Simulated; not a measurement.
## Electronic structure of Eu in real space

```
CELL_PARAMETERS angstrom
4.60600 0.00000 0.00000
0.00000 4.60600 0.00000
0.00000 0.00000 4.60600
ATOMIC_POSITIONS crystal
Eu 0.00000 0.00000 0.00000
Eu 0.50000 0.50000 0.50000
```

Space group Im-3m; no Hubbard U on the f states and no spin–orbit coupling; spin-polarised.

Computed with DFT, PBE, PAW with the program's default frozen-core files, scalar-relativistic.

Core electrons are frozen (PAW), and the valence fields are smoothed inside the atomic spheres.

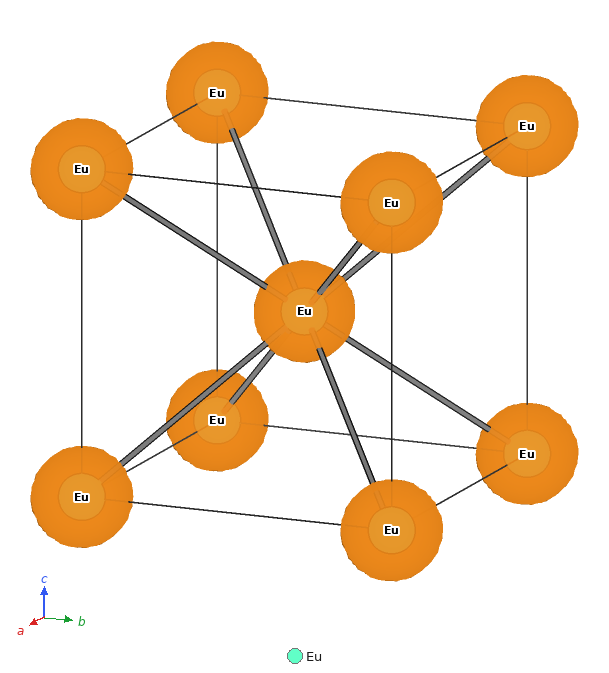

Figure 1. Isosurfaces of the spin density at +1 (orange) and −1 e/Å³ (purple), seen slightly off an axis. Sticks mark near contacts.

Describe the spin distribution.

Answer. The largest spin moments sit on Eu: +7.1 μB (×2) in one cell of 2 atoms: parallel main moments, as the calculation's own cell holds one site of this kind. The cell of the calculation (1 atoms) carries 7.4 μB of net spin moment. Only one sign reaches the isovalue.

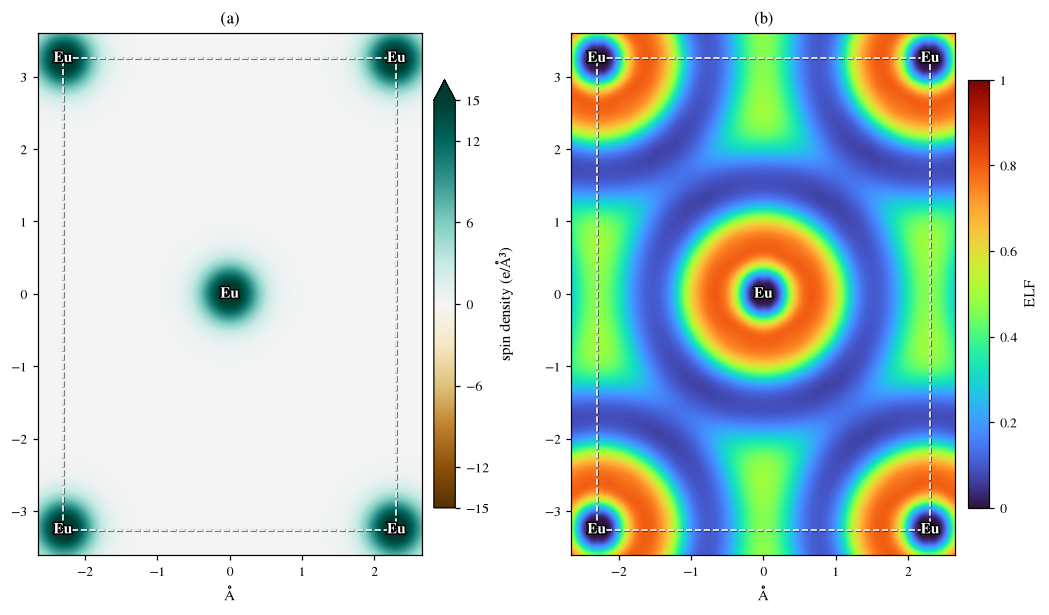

Figure 2. (a) spin density (up minus down); (b) ELF on the (110) plane of the conventional cell.

What do the fields say about this system?

Answer.
- Atoms in the plane: Eu.
- Eu–Eu (3.99 Å): the ELF is about 0.15 at the midpoint; no shared electron pair shows on this line.
- The features right at Eu lie inside the PAW spheres, where the map follows smoothed inner orbitals and isn't to be read closely.

Metal or insulator at this level of theory?

Answer. It is gapless in this calculation (a metal or semimetal).

The run behind this took 7.7 s (wall time) on one thread of Arm Neoverse V1, with a peak memory of 0.36 GiB. Launch command: `dft run input.yaml --threads 1 --pin off --max-ram 3072MiB --backend cpu --events-out ev --progress --plain --runs-dir out`. The host was shared, so the time is rough. The program was a development build.
